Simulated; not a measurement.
Consider PI2.

Space group P-1. Spin-orbit coupling, left out here, splits and shifts the levels of such heavy elements, by tenths of an eV up to several eV.

```yaml
crystal:
  lattice:
    - [4.46100, 0.00000, 0.00000]
    - [1.00711, 6.97163, 0.00000]
    - [2.04331, 0.89790, 6.99874]
  atoms:
    - { symbol: P, position: [0.60700, 0.13950, 0.96280] }
    - { symbol: P, position: [0.39300, 0.86050, 0.03720] }
    - { symbol: I, position: [0.44239, 0.22834, 0.66245] }
    - { symbol: I, position: [0.55761, 0.77166, 0.33755] }
    - { symbol: I, position: [0.18239, 0.30850, 0.19424] }
    - { symbol: I, position: [0.81761, 0.69150, 0.80576] }
```

Method: DFT PBE, scalar-relativistic, plane waves, PAW.

Question: What makes up the frontier states of this crystal?

Answer: It is gapped, with a Kohn–Sham gap of 1.6 eV at the computed k-points. The top of the valence band: I 5p (65 %) and P 3p (30 %) by Löwdin projection on a minimal orbital set; in space I about 65 % and P about 35 %. The bottom of the conduction band: I 5p (50 %) and P 3p (45 %) by Löwdin projection on a minimal orbital set; in space I about 65 % and P about 35 %.

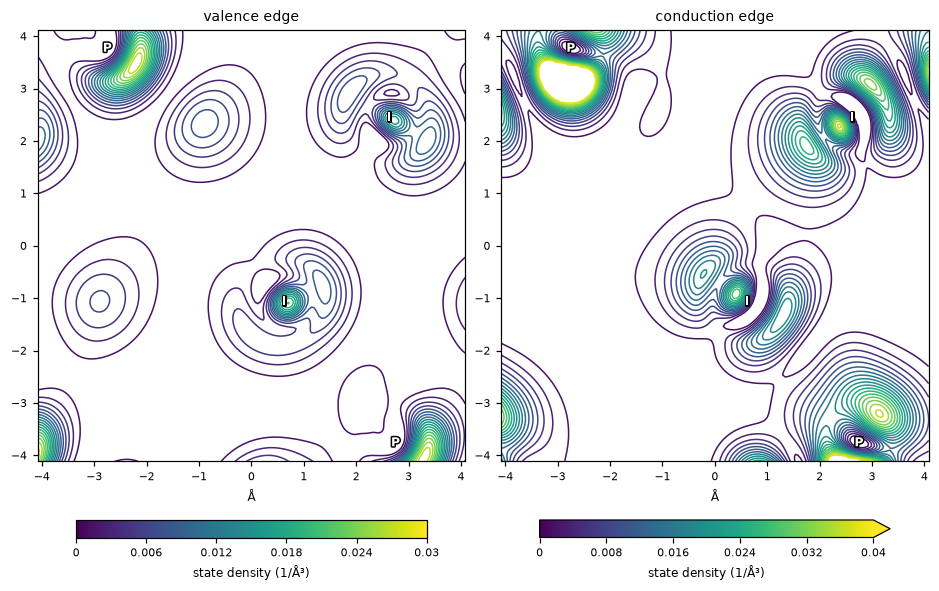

Computed densities of these states (windows −0.6 to 0.0 eV and +1.6 to +2.2 eV about the valence-band maximum) on the (111) plane of the conventional cell.

In a PAW calculation such maps are meaningful between the atoms, not at the nuclei.

Timing: of two timed runs behind this (inputs of 6 atoms), the shorter needed 20 s of wall time and the longer 37 s, on 2 threads of Arm Neoverse V2. Launch command: `dft run input.yaml --threads 2 --pin off --max-ram 4096MiB --backend cpu --events-out ev --progress --plain --runs-dir out`. The hosts were shared with other jobs. The program was a development build.
